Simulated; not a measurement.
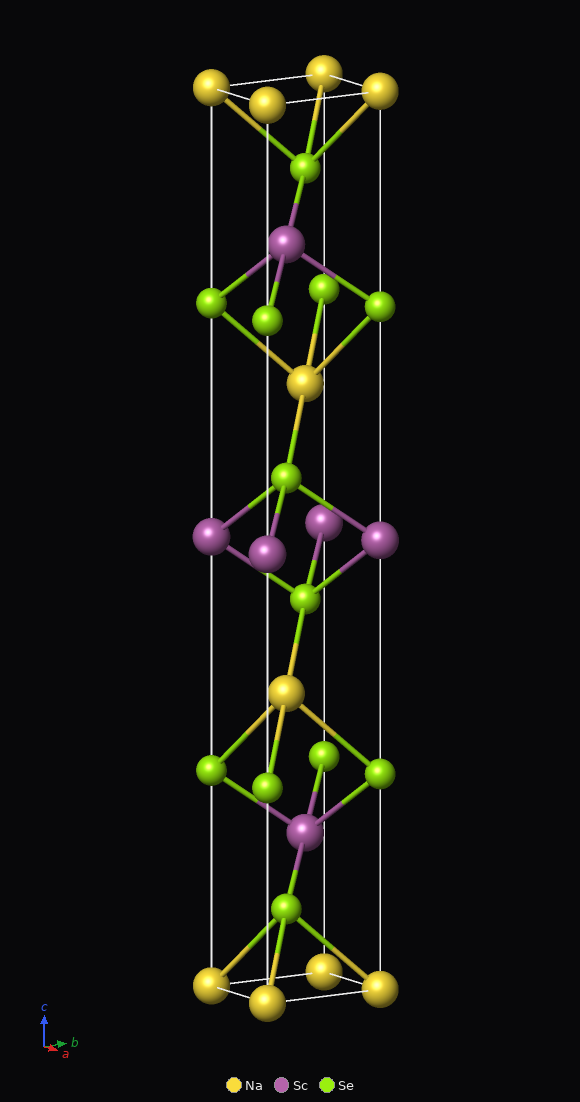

The image is a ball-and-stick drawing of a crystal, viewed slightly off an axis. The conventional unit cell is drawn as a box. Cell: a = 3.93 Å, b = 3.93 Å, c = 20.65 Å, α = 90.00°, β = 90.00°, γ = 120.00°.

Provenance: a structure as deposited in the Crystallography Open Database. Earlier steps of the study may have refined or changed the cell and positions. It went into a calculation with the program.

> What is this?

The formula is NaScSe2. Its lattice is rhombohedral (trigonal R), its space group R-3m (No. 166). Among the common structure types it is α-NaFeO₂ type. Cell content 3 Na, 3 Sc, 6 Se; Z = 3. Na is coordinated by six Se in a distorted octahedral arrangement at about 3.0 Å. Sc is linked to six Se in an octahedral arrangement at about 2.7 Å. Se sits among three Na and three Sc in a distorted octahedral arrangement (about 3.0 Å to Na, 2.7 Å to Sc). With all bonds counted the structure is a three-dimensional framework. Leaving out the bonds to Na, what remains is ScSe2 layers parallel to (001).

The numbers come from DFT r2SCAN, scalar-relativistic, plane waves, PAW, using a cutoff energy of 500 eV, k-points about 0.21 Å⁻¹ apart, Gaussian smearing of 0.02 eV, no spin polarisation.

> What is the electronic character?

A semiconductor at this level, with a gap of 1.65 eV, indirect.

> What are the atomic charges by Bader's partition?

Na +0.86 e; Sc +1.83 e; Se -1.34 e.

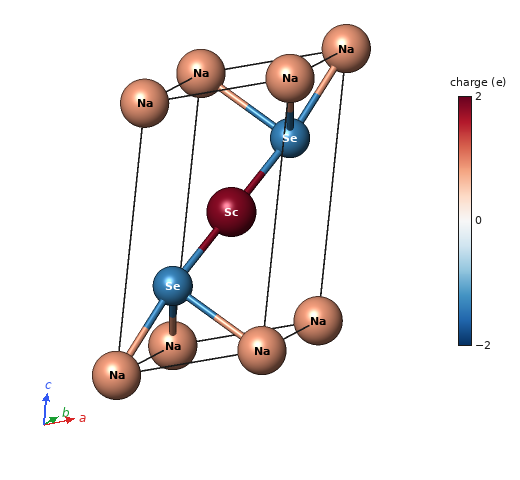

The atoms coloured by those charges. The run's cell of 4 atoms is drawn in a reduced setting, so axes and origin can differ from the first picture.

> Do the forces and the stress vanish for this geometry?

Yes. All forces vanish to within 0.01 eV/Å. The pressure is 0.0 GPa, close to zero.

Time and hardware: the r2SCAN single point behind this (4 atoms in its input) took 1.9 min (wall time) on one thread (processor not recorded). The program was a development build.
